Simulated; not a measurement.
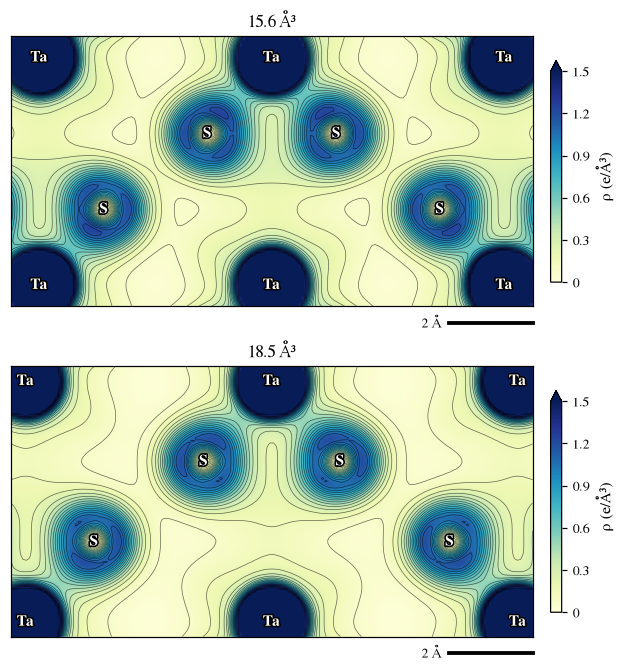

TaS₂. The valence charge density (pseudo) of cells scaled evenly to different volumes (given per atom above each panel), on the (110) plane of each (indices in the axes of the cell below), at one length scale and on one colour scale.

Computed with DFT PBEsol+D3(BJ), scalar-relativistic, plane waves, PAW.

In a PAW calculation such maps are meaningful between the atoms, not at the nuclei.

The largest cell:

```yaml
crystal:
  lattice:
    - [3.30676, 0.00000, 0.00000]
    - [-1.65338, 2.86374, 0.00000]
    - [0.00000, 0.00000, 11.70826]
  atoms:
    - { symbol: Ta, position: [0.00000, 0.00000, 0.25000] }
    - { symbol: Ta, position: [0.00000, 0.00000, 0.75000] }
    - { symbol: S, position: [0.33333, 0.66667, 0.11134] }
    - { symbol: S, position: [0.66667, 0.33333, 0.61134] }
    - { symbol: S, position: [0.33333, 0.66667, 0.38866] }
    - { symbol: S, position: [0.66667, 0.33333, 0.88866] }
```

| volume (Å³/atom) | Ta–S contact in the plane (Å) | ρ at its midpoint (e/Å³) | pressure (GPa) | 
| --- | --- | --- | --- |
| 15.58 | 2.368 | 0.636 | 19.3 | 
| 17.24 | 2.449 | ? | ? | 
| 18.48 | 2.506 | 0.509 | −9.5 | 

What values belong in the row with question marks?

Over the known rows ln ρ falls by 1.61 per Å of Ta–S distance (the line through the two), which gives 0.558 e/Å³ at 2.449 Å; the calculation gives 0.557 e/Å³. For the pressure, a straight line in volume between the neighbouring rows gives 2.8 GPa; the calculation gives −0.1, lower because pressure rises ever faster on compression.

Timing: 3 timed runs behind this (PBEsol+D3(BJ) single point; inputs of 6 atoms) took 8.2 to 9.9 s of wall time each, on 4 threads of Arm Neoverse N1. Launch command: `dft run input.yaml --threads 4 --pin off --max-ram 8192MiB --backend cpu --events-out ev --progress --plain --runs-dir out`. The hosts were shared, and the program was a development build.
